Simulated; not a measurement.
NaErS₂

```cif
data_structure
_symmetry_space_group_name_H-M 'P 1'
_symmetry_Int_Tables_number 1
_cell_length_a 3.9331
_cell_length_b 3.9331
_cell_length_c 19.8003
_cell_angle_alpha 90.000
_cell_angle_beta 90.000
_cell_angle_gamma 120.000
_cell_volume 265.26
loop_
_atom_site_label
_atom_site_type_symbol
_atom_site_fract_x
_atom_site_fract_y
_atom_site_fract_z
_atom_site_occupancy
Er1 Er 0.00000 0.00000 0.00000 1
Er2 Er 0.66667 0.33333 0.33333 1
Er3 Er 0.33333 0.66667 0.66667 1
S1 S 0.66667 0.33333 0.07592 1
S2 S 0.33333 0.66667 0.40926 1
S3 S 0.00000 0.00000 0.74259 1
S4 S 0.00000 0.00000 0.25741 1
S5 S 0.66667 0.33333 0.59074 1
S6 S 0.33333 0.66667 0.92408 1
Na1 Na 0.33333 0.66667 0.16667 1
Na2 Na 0.00000 0.00000 0.50000 1
Na3 Na 0.66667 0.33333 0.83333 1
```

Space group R-3m; computed pressure about −4 GPa in this cell; the SCF solution may not be the lowest one; no Hubbard U on the f states and no spin–orbit coupling; the program warned that an open shell was started evenly filled; spin-polarised.

All numbers below come from Kohn-Sham DFT of a periodic cell, LDA, built-in PAW.

> Predict the valence pseudo-density, electron localisation function and spin density between the atoms.

Er–S (2.72 Å): ρ at the midpoint is about 0.31 e/Å³; the ELF peaks at about 0.85 in the valence shell of S, 0.8 Å from its nucleus, and is about 0.25 at the midpoint: no shared electron pair shows on this line.
Na–S (2.90 Å): the density is about 0.13 e/Å³ at the midpoint; the ELF peaks at about 0.85 in the valence shell of S, 0.9 Å from its nucleus, and is about 0.45 at the midpoint.
The largest spin moments sit on Er: +2.7 μB (×3) in one cell of 12 atoms, with smaller moments on S (up to +0.10 μB): parallel main moments, as the calculation's own cell holds one site of this kind. The cell of the calculation (4 atoms) carries 3.0 μB of net spin moment.

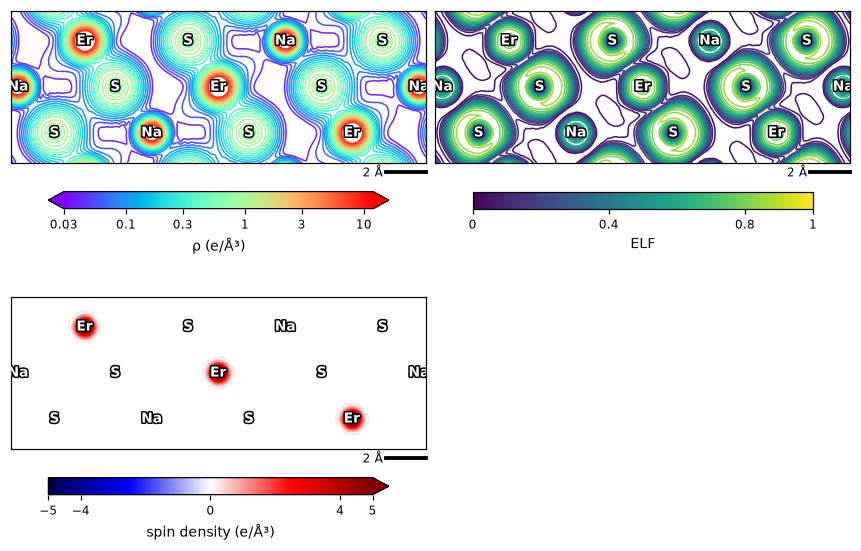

Computed valence pseudo-density, electron localisation function and spin density on the (110) plane of the conventional cell, in this order. 

Core electrons are frozen (PAW), and the valence fields are smoothed inside the atomic spheres.

The LDA band structure behind this (4 atoms in its input) took 1.7 min on 2 threads of Arm Neoverse N1, with a peak memory of 0.61 GiB. The command was `dft run input.yaml --threads 2 --pin off --max-ram 5632MiB --backend cpu --events-out ev --progress --plain --runs-dir out`. The host was shared, so the time is rough. The program was a development build.
